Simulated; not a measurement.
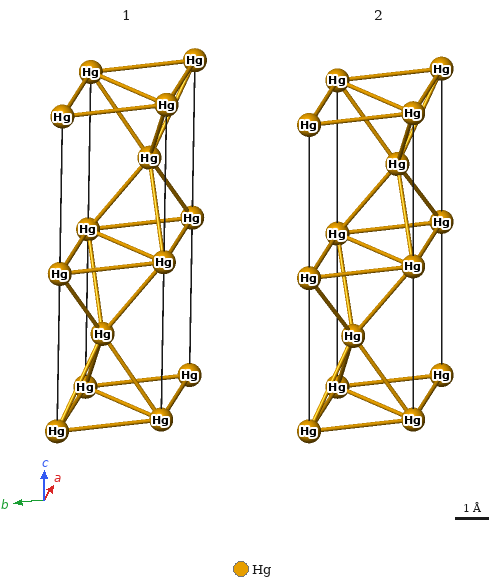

Two geometries of solid Hg (set up in P6_3/mmc): one is the relaxed structure, the other was perturbed away from it. Style: ball-and-stick. Shown: the cell of the calculation, from a free direction.

These are results of DFT PBE+D3(BJ), scalar-relativistic, plane waves, PAW, not measurements. (plane-wave cutoff 420 eV; k-point mesh 18 × 18 × 6; occupations gaussian; smearing width 0.1 eV; no spin polarisation)

> Which one is perturbed?

Structure 1 is the perturbed one. Shear of c along a, +6.0 %, is applied. The cell is then held and the atoms relaxed. The drawn cell changes at constant volume: a = b unchanged at 3.328 Å, c 10.486 → 10.504 Å (+0.2 %), α 90.0° → 91.7°, β 90.0° → 86.6°. No atom moves by more than 0.005 Å relative to the cell. Among the bonded contacts that change: Hg–Hg 3.250 → 3.173 to 3.333 Å. The space group (tolerance 0.01 Å) goes from P6_3/mmc (No. 194) to C2/c (No. 15). The energy changes by less than 1 meV per atom. Pressure: 0.2 GPa before, 0.2 GPa after. The principal stresses (compression positive) are 0.4 GPa along [3 0 −1], 0.2 GPa along [1 2 0], none along the third axis.

Wall times with 4 atoms in the input, where recorded: PBE+D3(BJ) single point, 24 s; PBE+D3(BJ) relaxation, 2.7 min. They ran on one thread of Arm Neoverse V2. The times give a sense of scale, and aren't a controlled comparison. The hosts were shared, so the times are rough. The program was a development build.
